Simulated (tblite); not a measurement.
# Single-point calculation, with input and output: PtS2

The run: single-point calculation of PtS2 (3 atoms in the cell). Method and program: GFN2-xTB tight binding on a periodic cluster of cells at the zone centre (tblite 0.8.0).

The structure derives from an entry of the Crystallography Open Database. The geometry comes from this level: r2scan-rvv10 (a point of a series of volumes).

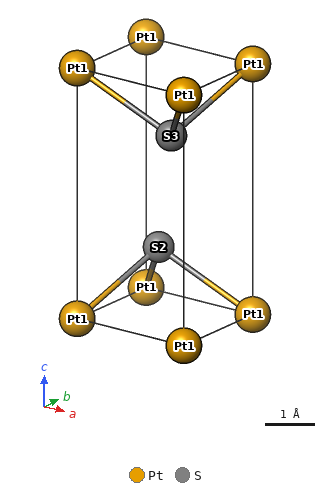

**Figure 1.** The structure (ball-and-stick view of the cell of the calculation, seen slightly off an axis; atoms are numbered from 1 in the order of the input).

## Input
```python
import json
from ase import Atoms
from ase.build import make_supercell
from ase.units import Bohr, GPa, Hartree
from tblite.interface import Calculator

atoms = Atoms(['Pt', 'S', 'S'],
              cell=[[3.622301, 0.0, -0.0], [-1.811151, 3.137005, 0.0], [-0.0, 0.0, 5.223304]],
              scaled_positions=[[0.0, -0.0, -0.0], [0.333333, 0.666667, 0.239254], [0.666667, 0.333333, 0.760746]],
              pbc=True)
cluster = make_supercell(atoms, [[3, 0, 0], [0, 3, 0], [0, 0, 2]])
calc = Calculator('GFN2-xTB', cluster.numbers, cluster.positions / Bohr, lattice=cluster.cell[:] / Bohr, periodic=cluster.pbc)
calc.set('temperature', 0.02 / Hartree)
calc.set('max-iter', 150)
res = calc.singlepoint()
levels = res.get('orbital-energies') * Hartree
nv = round(res.get('orbital-occupations').sum() / 2)
cells = len(cluster) // len(atoms)
out = {'energy_per_cell': res.get('energy') * Hartree / cells, 'homo': levels[nv - 1], 'lumo': levels[nv],
       'stress': (-res.get('virial') * Hartree / cluster.get_volume() / GPa).tolist(), 'charges': res.get('charges')[:len(atoms)].tolist(), 'electrons': 2 * nv / cells}
json.dump(out, open('results.json', 'w'))
for key, value in out.items():
    print(key, value)
```

Hardware: 1 thread of Arm Neoverse N1, 98 GiB of memory available, shared host.

Run as:
```bash
python run.py
```

## Output
```
------------------------------------------------------------
  cycle        total energy    energy error   density error
------------------------------------------------------------
      1     -200.4024378509  -2.0073952E+02   3.1570197E-01
      2     -200.4940981018  -9.1660251E-02   1.1510748E-01
      3     -200.4718318789   2.2266223E-02   4.0906935E-02
      4     -200.5331083812  -6.1276502E-02   1.5808247E-02
      5     -200.5330151866   9.3194539E-05   3.0420160E-03
      6     -200.5330788393  -6.3652642E-05   1.5226096E-03
      7     -200.5323466321   7.3220720E-04   2.9023666E-03
      8     -200.5332020965  -8.5546440E-04   3.4005264E-04
      9     -200.5332005247   1.5718001E-06   2.8730233E-04
     10     -200.5332046637  -4.1390590E-06   1.3685620E-04
     11     -200.5332047667  -1.0300403E-07   1.2717479E-05
------------------------------------------------------------

 total:                                   6.931 sec
energy_per_cell -303.15480253396595
homo -10.709706234327127
lumo -10.05333703053055
stress [[0.16148369685043665, -6.632289191426341e-05, 5.961397241956527e-05], [-6.632289191473606e-05, 0.1613910633518395, -3.979567121555214e-05], [5.961397241946844e-05, -3.9795671215517033e-05, 0.8719618965725078]]
charges [0.004750406636318871, -0.0023808648109562153, -0.0023827542169495147]
electrons 22.0
```

## Results in brief

| quantity | value |
| --- | --- |
| outcome | converged |
| space group (tolerance 0.01 Å) | P-3m1 (164) |
| electrons treated | 22 |
| total energy | −303.1548 eV |
| band gap | 0.66 eV |
| pressure | 0.40 GPa |
| wall time | 7.9 s |
| peak memory | 0.12 GiB |
